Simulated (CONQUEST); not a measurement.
## A series of single points on SrHfO₃

System: SrHfO₃ (5 atoms in the cell).
Method: Kohn-Sham DFT of a periodic cell, PBEsol, PseudoDojo NC PBEsol, no spin polarisation (CONQUEST 1.3).

The 7 runs differ only in the geometry, by an even scaling of the cell at fixed fractional positions. The structure derives from an entry of the Crystallography Open Database.

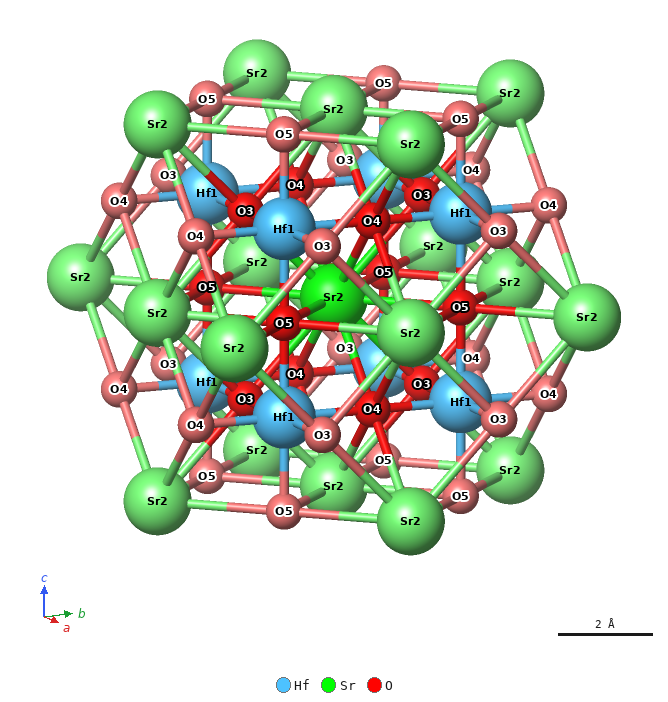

Figure 1. The structure of run 4 (ball-and-stick view of the cell of the calculation, seen slightly off an axis; neighbours outside the cell are drawn fainter; atoms are numbered from 1 in the order of the input). An atom can appear more than once, as a periodic image.

## Input of run 4
```
IO.Title SrHfO3
IO.Coordinates coords.dat
IO.FractionalAtomicCoords T
IO.Iprint 2
IO.Iprint_init 1
General.NumberOfSpecies 3
General.PseudopotentialType hamann
AtomMove.TypeOfRun static
AtomMove.FullStress T
Grid.PointsAlongX 48
Grid.PointsAlongY 48
Grid.PointsAlongZ 48
DM.SolutionMethod diagon
Diag.MPMesh T
Diag.GammaCentred T
Diag.MPMeshX 7
Diag.MPMeshY 7
Diag.MPMeshZ 7
Diag.kT 0.00183747
minE.SCTolerance 1e-6
SC.MaxIters 100
IO.AtomChargeOutput T
%block ChemicalSpeciesLabel
1 178.490 Hf
2 87.620 Sr
3 16.000 O
%endblock
```

Command:
```bash
OMP_NUM_THREADS=1 Conquest
```

Lattice vectors (Å) and fractional positions of run 4:
```
   4.113800    0.000000    0.000000
   0.000000    4.113800    0.000000
   0.000000    0.000000    4.113800
Hf  0.000000  0.000000  0.000000
Sr  0.500000  0.500000  0.500000
O   0.500000  0.000000  0.000000
O   0.000000  0.500000  0.000000
O   0.000000  0.000000  0.500000
```

Run 5 has the same physical settings and fractional positions; its lattice vectors (Å) are:
```
   4.141045    0.000000    0.000000
   0.000000    4.141045    0.000000
   0.000000    0.000000    4.141045
```

## Results, with one run withheld

```csv
run,volume per atom (Å³),"free energy per atom, from the lowest run given (meV)",pressure (GPa),gap on the mesh (eV)
1,13.088,25.90,11.70,3.69
2,13.367,10.38,6.23,3.65
3,13.645,2.59,2.81,3.62
4,13.924,0.00,0.00,3.58
5,14.202,?,?,?
6,14.481,13.10,−7.00,3.51
7,14.759,27.46,−9.51,3.47
```

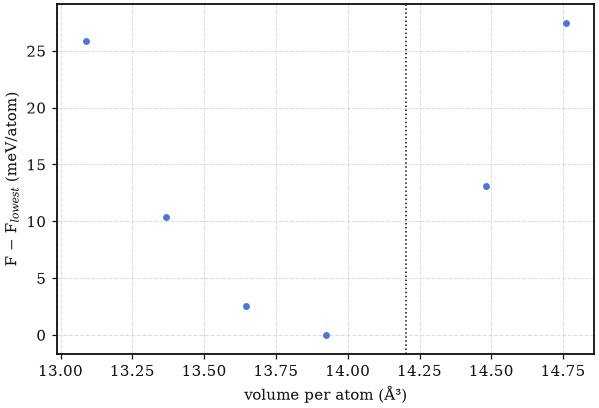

Figure 2. Free energy per atom of the runs given; the dotted line marks run 5.

Fit the runs given and predict run 5.

A cubic polynomial in V^(−2/3) (the Birch–Murnaghan form), fitted to the 6 runs given, misses them by at most 0.33 meV per atom. With x = V^(−2/3) − 0.17334 Å⁻², it reads F = 0.089873 + 235.95 x + 5.5154e+05 x² − 2.5003e+06 x³ (meV per atom). At run 5 it gives 3.88 meV per atom, and the run itself gives 3.31. The slope of the fit gives a pressure −dF/dV of −3.77 GPa there, and the run prints −3.83 GPa. The two needn't agree exactly: the fit is approximate, and the printed stress carries an error of its own. The fit has its minimum at 13.882 Å³ per atom, where V d²F/dV² gives 170 GPa: the bulk modulus at this level, since symmetry fixes the shape and the positions. The gap on the mesh goes, without turning, from 3.69 eV in run 1 to 3.47 eV in run 7; run 5 has 3.54 eV. These are gaps of this functional on this mesh, which can miss the band edges; they aren't the measured gap.

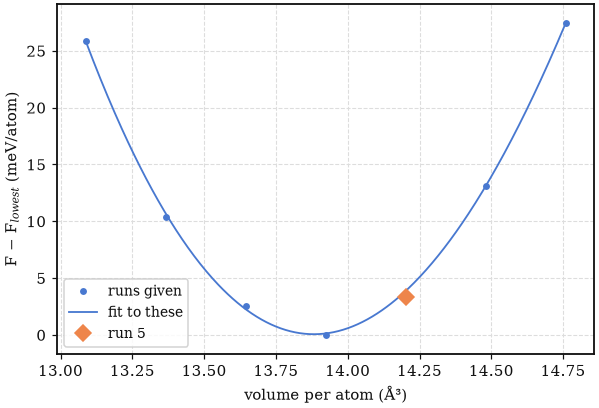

Figure 3. The fit and the withheld run.

## Some lines of the output (run 5)
```
[...]
      Using Fermi-Dirac smearing
          DFT Total Energy                 :      -140.074503850918319 Ha
          DFT Total Energy                 :      -140.241745108706141 Ha
          DFT Total Energy                 :      -140.370158266217743 Ha
          DFT Total Energy                 :      -140.369025190572756 Ha
          DFT Total Energy                 :      -140.370343229834532 Ha
          DFT Total Energy                 :      -140.370345150147756 Ha
          DFT Total Energy                 :      -140.370345502281623 Ha
          DFT Total Energy                 :      -140.370345502915370 Ha
      |* DFT total energy        =      -140.370345502915370 Ha
    force: Average pressure:     -3.83481379 GPa
```

Notes: Spin–orbit coupling is left out, which matters for Hf. With a small basis of atomic orbitals these values can differ much from converged plane-wave results.

Cost: 7 timed runs behind this (PBEsol equation of state) took 5.7 to 7 min of wall time each (median 6.2 min), on one thread of Intel Xeon Platinum 8259CL (Skylake/Cascade Lake). The hosts were shared, so the times are rough.
